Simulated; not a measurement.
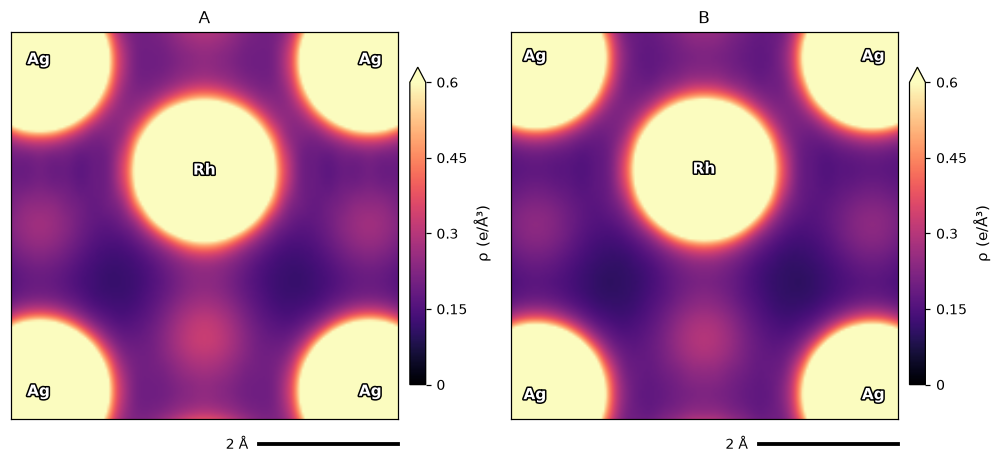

AgRh. The valence pseudo-density of two cells that differ in size, on the (110) plane of each (indices in the axes of the calculation cell), at one length scale and on one colour scale: B has 16.7 Å³ an atom and A 15.7.

Computed with Kohn-Sham DFT of a periodic cell, PBE, built-in PAW.

Core electrons are frozen (PAW), and the valence fields are smoothed inside the atomic spheres.

The larger cell:

```
Ag Rh
1.0
     2.81414    0.00000    0.00000
    -1.40707    2.43712    0.00000
     0.00000    0.00000    4.87188
Ag Rh
1 1
Direct
  0.00000 0.00000 0.50000
  0.66667 0.33333 0.00000
```

The smaller cell: a = 2.759 Å, b = 2.759 Å, c = 4.776 Å, α = 90.00°, β = 90.00°, γ = 120.00°.

Question: What changes from the larger cell to the smaller?

Answer: From the larger cell to the smaller, Ag–Rh goes from 2.93 to 2.87 Å, and the density at its midpoint from 0.22 to 0.25 e/Å³; the pressure goes from −7 to 0.8 GPa.

Timing: of two timed runs behind this (PBE single point; inputs of 2 atoms), the shorter needed 3.2 s of wall time and the longer 3.7 s, on 2 threads of Arm Neoverse V1. The hosts were shared, and the program was a development build.
